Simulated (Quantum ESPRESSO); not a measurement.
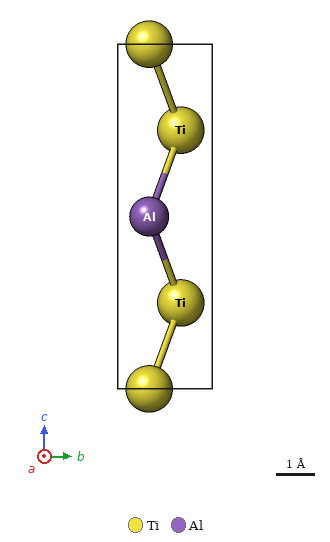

The structure as given in the input (ball-and-stick view of the cell of the calculation, along the a axis). An atom can appear more than once, as a periodic image.

**Electronic-structure run of Ti3Al (part 1 of 2)**

System: Ti3Al (P-6m2, 4 atoms in the cell).
Method: Kohn-Sham DFT of a periodic cell, PBEsol, GBRV 1.5 PBEsol, no spin polarisation (Quantum ESPRESSO 7.5).

The structure derives from a Materials Project entry.

## The input
```
&CONTROL
  calculation = 'scf'
  prefix = 'pwscf'
  outdir = './tmp'
  pseudo_dir = './pseudo'
  tprnfor = .true.
  tstress = .true.
  disk_io = 'low'
/
&SYSTEM
  ibrav = 0
  celldm(1) = 8
  nat = 4
  ntyp = 2
  ecutwfc = 45
  ecutrho = 360
  nbnd = 28
  occupations = 'smearing'
  smearing = 'fd'
  degauss = 0.00367493
/
&ELECTRONS
  conv_thr = 8d-10
  electron_maxstep = 120
  mixing_beta = 0.5
/
ATOMIC_SPECIES
Ti    47.8670 ti_pbesol_v1.4.uspp.F.UPF
Al    26.9815 al_pbesol_v1.uspp.F.UPF
CELL_PARAMETERS alat
  0.6915316274449   0.0000000000000   0.0000000000000
 -0.3457658137106   0.5988839568917   0.0000000000000
  0.0000000000000   0.0000000000000   2.1794121633318
ATOMIC_POSITIONS crystal
Ti     0.3333333333    0.6666666667    0.2494060000
Ti     0.3333333333    0.6666666667    0.7505940000
Ti     0.6666666667    0.3333333333    0.0000000000
Al     0.6666666667    0.3333333333    0.5000000000
K_POINTS automatic
10 10 3 0 0 0
```

## File bands.in
```
&CONTROL
  calculation = 'bands'
  prefix = 'pwscf'
  outdir = './tmp'
  pseudo_dir = './pseudo'
  disk_io = 'low'
  verbosity = 'high'
/
&SYSTEM
  ibrav = 0
  celldm(1) = 8
  nat = 4
  ntyp = 2
  ecutwfc = 45
  ecutrho = 360
  nbnd = 28
  occupations = 'smearing'
  smearing = 'fd'
  degauss = 0.00367493
/
&ELECTRONS
  conv_thr = 1d-08
  electron_maxstep = 120
  mixing_beta = 0.5
  diago_full_acc = .true.
  startingwfc = 'random'
/
ATOMIC_SPECIES
Ti    47.8670 ti_pbesol_v1.4.uspp.F.UPF
Al    26.9815 al_pbesol_v1.uspp.F.UPF
CELL_PARAMETERS alat
  0.6915316274449   0.0000000000000   0.0000000000000
 -0.3457658137106   0.5988839568917   0.0000000000000
  0.0000000000000   0.0000000000000   2.1794121633318
ATOMIC_POSITIONS crystal
Ti     0.3333333333    0.6666666667    0.2494060000
Ti     0.3333333333    0.6666666667    0.7505940000
Ti     0.6666666667    0.3333333333    0.0000000000
Al     0.6666666667    0.3333333333    0.5000000000
K_POINTS crystal
60
 0.0000000000  0.0000000000  0.0000000000 1
 0.0555555556  0.0000000000  0.0000000000 1
 0.1111111111  0.0000000000  0.0000000000 1
 0.1666666667  0.0000000000  0.0000000000 1
 0.2222222222  0.0000000000  0.0000000000 1
 0.2777777778  0.0000000000  0.0000000000 1
 0.3333333333  0.0000000000  0.0000000000 1
 0.3888888889  0.0000000000  0.0000000000 1
 0.4444444444  0.0000000000  0.0000000000 1
 0.5000000000  0.0000000000  0.0000000000 1
 0.4666666667  0.0666666667  0.0000000000 1
 0.4333333333  0.1333333333  0.0000000000 1
 0.4000000000  0.2000000000  0.0000000000 1
 0.3666666667  0.2666666667  0.0000000000 1
 0.3333333333  0.3333333333  0.0000000000 1
 0.3000000000  0.3000000000  0.0000000000 1
 0.2666666667  0.2666666667  0.0000000000 1
 0.2333333333  0.2333333333  0.0000000000 1
 0.2000000000  0.2000000000  0.0000000000 1
 0.1666666667  0.1666666667  0.0000000000 1
 0.1333333333  0.1333333333  0.0000000000 1
 0.1000000000  0.1000000000  0.0000000000 1
 0.0666666667  0.0666666667  0.0000000000 1
 0.0333333333  0.0333333333  0.0000000000 1
 0.0000000000  0.0000000000  0.0000000000 1
 0.0000000000  0.0000000000  0.2500000000 1
 0.0000000000  0.0000000000  0.5000000000 1
 0.0555555556  0.0000000000  0.5000000000 1
 0.1111111111  0.0000000000  0.5000000000 1
 0.1666666667  0.0000000000  0.5000000000 1
 0.2222222222  0.0000000000  0.5000000000 1
 0.2777777778  0.0000000000  0.5000000000 1
 0.3333333333  0.0000000000  0.5000000000 1
 0.3888888889  0.0000000000  0.5000000000 1
 0.4444444444  0.0000000000  0.5000000000 1
 0.5000000000  0.0000000000  0.5000000000 1
 0.4666666667  0.0666666667  0.5000000000 1
 0.4333333333  0.1333333333  0.5000000000 1
 0.4000000000  0.2000000000  0.5000000000 1
 0.3666666667  0.2666666667  0.5000000000 1
 0.3333333333  0.3333333333  0.5000000000 1
 0.3076923077  0.3076923077  0.5000000000 1
 0.2820512821  0.2820512821  0.5000000000 1
 0.2564102564  0.2564102564  0.5000000000 1
 0.2307692308  0.2307692308  0.5000000000 1
 0.2051282051  0.2051282051  0.5000000000 1
 0.1794871795  0.1794871795  0.5000000000 1
 0.1538461538  0.1538461538  0.5000000000 1
 0.1282051282  0.1282051282  0.5000000000 1
 0.1025641026  0.1025641026  0.5000000000 1
 0.0769230769  0.0769230769  0.5000000000 1
 0.0512820513  0.0512820513  0.5000000000 1
 0.0256410256  0.0256410256  0.5000000000 1
 0.0000000000  0.0000000000  0.5000000000 1
 0.5000000000  0.0000000000  0.5000000000 1
 0.5000000000  0.0000000000  0.2500000000 1
 0.5000000000  0.0000000000  0.0000000000 1
 0.3333333333  0.3333333333  0.0000000000 1
 0.3333333333  0.3333333333  0.2500000000 1
 0.3333333333  0.3333333333  0.5000000000 1
```

Run on 2 threads of AMD EPYC (Zen 3), 32 GiB of memory available, shared host.

Command:
```bash
OMP_NUM_THREADS=1 mpirun -n 2 pw.x -nk 2 -in pw.in > pw.out
OMP_NUM_THREADS=1 mpirun -n 2 pw.x -nk 2 -in bands.in > bands.out
```

## The program's output
```
This program is part of the open-source Quantum ESPRESSO suite
     for quantum simulation of materials; please cite
         "P. Giannozzi et al., J. Phys.:Condens. Matter 21 395502 (2009);
         "P. Giannozzi et al., J. Phys.:Condens. Matter 29 465901 (2017);
         "P. Giannozzi et al., J. Chem. Phys. 152 154105 (2020);
          URL
     in publications or presentations arising from this work. More details at

     Message from routine setup:
     using ibrav=0 with symmetry is DISCOURAGED, use correct ibrav instead

     K-points division:     npool     =       2
     Subspace diagonalization in iterative solution of the eigenvalue problem:
     a serial algorithm will be used

     G-vector sticks info
     --------------------
     sticks:   dense  smooth     PW     G-vecs:    dense   smooth      PW
     Sum         757     379    121                53337    18897    3257

     Using Slab Decomposition

     bravais-lattice index     =            0
     lattice parameter (alat)  =       8.0000  a.u.
     unit-cell volume          =     462.1299 (a.u.)^3
     number of atoms/cell      =            4
     number of atomic types    =            2
     number of electrons       =        39.00
     number of Kohn-Sham states=           28
     kinetic-energy cutoff     =      45.0000  Ry
     charge density cutoff     =     360.0000  Ry
     scf convergence threshold =      8.0E-10
     mixing beta               =       0.5000
     number of iterations used =            8  plain     mixing
     Exchange-correlation= SLA  PW   PSX  PSC
                           (   1   4  10   8   0   0   0)

     celldm(1)=   8.000000  celldm(2)=   0.000000  celldm(3)=   0.000000
     celldm(4)=   0.000000  celldm(5)=   0.000000  celldm(6)=   0.000000

     crystal axes: (cart. coord. in units of alat)
               a(1) = (   0.691532   0.000000   0.000000 )
               a(2) = (  -0.345766   0.598884   0.000000 )
               a(3) = (   0.000000   0.000000   2.179412 )

     reciprocal axes: (cart. coord. in units 2 pi/alat)
               b(1) = (  1.446065  0.834886 -0.000000 )
               b(2) = (  0.000000  1.669773  0.000000 )
               b(3) = (  0.000000 -0.000000  0.458839 )

     PseudoPot. # 1 for Ti read from file:
     ti_pbesol_v1.4.uspp.F.UPF
     Pseudo is Ultrasoft + core correction, Zval = 12.0
     Generated by new atomic code, or converted to UPF format
     Using radial grid of  851 points,  6 beta functions with:
                l(1) =   0
                l(2) =   0
                l(3) =   1
                l(4) =   1
                l(5) =   2
                l(6) =   2
     Q(r) pseudized with  6 coefficients,  rinner =    1.000   1.000   1.000
                                                       1.000   1.000

     PseudoPot. # 2 for Al read from file:
     al_pbesol_v1.uspp.F.UPF
     Pseudo is Ultrasoft + core correction, Zval =  3.0
     Generated by new atomic code, or converted to UPF format
     Using radial grid of  893 points,  3 beta functions with:
                l(1) =   0
                l(2) =   1
                l(3) =   2
     Q(r) pseudized with  8 coefficients,  rinner =    0.900   0.900   0.900
                                                       0.900   0.900

     atomic species   valence    mass     pseudopotential
     Ti               12.00    47.86700     Ti( 1.00)
     Al                3.00    26.98150     Al( 1.00)

     12 Sym. Ops. (no inversion) found

   Cartesian axes

     site n.     atom                  positions (alat units)
         1        Ti     tau(   1) = (  -0.0000000   0.3992560   0.5435585  )
         2        Ti     tau(   2) = (  -0.0000000   0.3992560   1.6358537  )
         3        Ti     tau(   3) = (   0.3457658   0.1996280   0.0000000  )
         4        Al     tau(   4) = (   0.3457658   0.1996280   1.0897061  )

     number of k points=    28  Fermi-Dirac smearing, width (Ry)=  0.0037
                       cart. coord. in units 2pi/alat
        k(    1) = (   0.0000000   0.0000000   0.0000000), wk =   0.0066667
        k(    2) = (   0.0000000   0.0000000   0.1529464), wk =   0.0133333
        k(    3) = (   0.0000000   0.1669773   0.0000000), wk =   0.0400000
        k(    4) = (   0.0000000   0.1669773   0.1529464), wk =   0.0800000
        k(    5) = (   0.0000000   0.3339545   0.0000000), wk =   0.0400000
        k(    6) = (   0.0000000   0.3339545   0.1529464), wk =   0.0800000
        k(    7) = (   0.0000000   0.5009318   0.0000000), wk =   0.0400000
        k(    8) = (   0.0000000   0.5009318   0.1529464), wk =   0.0800000
        k(    9) = (   0.0000000   0.6679090   0.0000000), wk =   0.0400000
        k(   10) = (   0.0000000   0.6679090   0.1529464), wk =   0.0800000
        k(   11) = (   0.0000000  -0.8348863   0.0000000), wk =   0.0200000
        k(   12) = (   0.0000000  -0.8348863   0.1529464), wk =   0.0400000
        k(   13) = (   0.1446065   0.2504659   0.0000000), wk =   0.0400000
        k(   14) = (   0.1446065   0.2504659   0.1529464), wk =   0.0800000
        k(   15) = (   0.1446065   0.4174431   0.0000000), wk =   0.0800000
        k(   16) = (   0.1446065   0.4174431   0.1529464), wk =   0.1600000
        k(   17) = (   0.1446065   0.5844204   0.0000000), wk =   0.0800000
        k(   18) = (   0.1446065   0.5844204   0.1529464), wk =   0.1600000
        k(   19) = (   0.1446065   0.7513977   0.0000000), wk =   0.0800000
        k(   20) = (   0.1446065   0.7513977   0.1529464), wk =   0.1600000
        k(   21) = (   0.2892131   0.5009318   0.0000000), wk =   0.0400000
        k(   22) = (   0.2892131   0.5009318   0.1529464), wk =   0.0800000
        k(   23) = (   0.2892131   0.6679090   0.0000000), wk =   0.0800000
        k(   24) = (   0.2892131   0.6679090   0.1529464), wk =   0.1600000
        k(   25) = (   0.2892131   0.8348863   0.0000000), wk =   0.0400000
        k(   26) = (   0.2892131   0.8348863   0.1529464), wk =   0.0800000
        k(   27) = (   0.4338196   0.7513977   0.0000000), wk =   0.0400000
        k(   28) = (   0.4338196   0.7513977   0.1529464), wk =   0.0800000

     Dense  grid:    53337 G-vectors     FFT dimensions: (  36,  36, 108)

     Smooth grid:    18897 G-vectors     FFT dimensions: (  24,  24,  75)

     Check: negative core charge=   -0.000012

     Initial potential from superposition of free atoms

     starting charge      35.9975, renormalised to      39.0000

     negative rho (up, down):  2.193E-03 0.000E+00
     Starting wfcs are   34 randomized atomic wfcs

     Self-consistent Calculation

     iteration #  1     ecut=    45.00 Ry     beta= 0.50
     Davidson diagonalization with overlap
     ethr =  1.00E-02,  avg # of iterations =  3.6

     negative rho (up, down):  3.126E-03 0.000E+00

     total energy              =    -362.36257996 Ry
     estimated scf accuracy    <       3.64808877 Ry

     iteration #  2     ecut=    45.00 Ry     beta= 0.50
     Davidson diagonalization with overlap
     ethr =  9.35E-03,  avg # of iterations =  5.2

     negative rho (up, down):  2.037E-03 0.000E+00

     total energy              =    -362.38245454 Ry
     estimated scf accuracy    <      26.93028179 Ry

     iteration #  3     ecut=    45.00 Ry     beta= 0.50
     Davidson diagonalization with overlap
     ethr =  9.35E-03,  avg # of iterations =  4.6

     negative rho (up, down):  1.910E-03 0.000E+00

     total energy              =    -363.83871897 Ry
     estimated scf accuracy    <       1.41859501 Ry

     iteration #  4     ecut=    45.00 Ry     beta= 0.50
     Davidson diagonalization with overlap
     ethr =  3.64E-03,  avg # of iterations =  2.9

     negative rho (up, down):  1.749E-03 0.000E+00

     total energy              =    -364.07737200 Ry
     estimated scf accuracy    <       0.46832705 Ry

     iteration #  5     ecut=    45.00 Ry     beta= 0.50
     Davidson diagonalization with overlap
     ethr =  1.20E-03,  avg # of iterations =  1.6

     negative rho (up, down):  1.719E-03 0.000E+00

     total energy              =    -364.12005018 Ry
     estimated scf accuracy    <       0.29822221 Ry

     iteration #  6     ecut=    45.00 Ry     beta= 0.50
     Davidson diagonalization with overlap
     ethr =  7.65E-04,  avg # of iterations =  3.0

     negative rho (up, down):  1.650E-03 0.000E+00

     total energy              =    -364.13540665 Ry
     estimated scf accuracy    <       0.00508946 Ry

     iteration #  7     ecut=    45.00 Ry     beta= 0.50
     Davidson diagonalization with overlap
     ethr =  1.30E-05,  avg # of iterations =  9.1

     negative rho (up, down):  1.604E-03 0.000E+00

     total energy              =    -364.13600570 Ry
     estimated scf accuracy    <       0.01471178 Ry

     iteration #  8     ecut=    45.00 Ry     beta= 0.50
     Davidson diagonalization with overlap
     ethr =  1.30E-05,  avg # of iterations =  4.4

     negative rho (up, down):  1.599E-03 0.000E+00

     total energy              =    -364.13724769 Ry
     estimated scf accuracy    <       0.00930303 Ry

     iteration #  9     ecut=    45.00 Ry     beta= 0.50
     Davidson diagonalization with overlap
     ethr =  1.30E-05,  avg # of iterations =  1.0

     negative rho (up, down):  1.592E-03 0.000E+00

     total energy              =    -364.13755637 Ry
     estimated scf accuracy    <       0.00009786 Ry

     iteration # 10     ecut=    45.00 Ry     beta= 0.50
     Davidson diagonalization with overlap
     ethr =  2.51E-07,  avg # of iterations =  5.5

     negative rho (up, down):  1.592E-03 0.000E+00

     total energy              =    -364.13757288 Ry
     estimated scf accuracy    <       0.00008471 Ry

     iteration # 11     ecut=    45.00 Ry     beta= 0.50
     Davidson diagonalization with overlap
     ethr =  2.17E-07,  avg # of iterations =  1.1

     negative rho (up, down):  1.592E-03 0.000E+00

     total energy              =    -364.13757355 Ry
     estimated scf accuracy    <       0.00000980 Ry
```

Run time: the PBEsol band structure behind this (4 atoms in its input) took 94 s of wall time on 2 MPI ranks of AMD EPYC 7R43 (Zen 3). The machine was shared, so the time is rough.
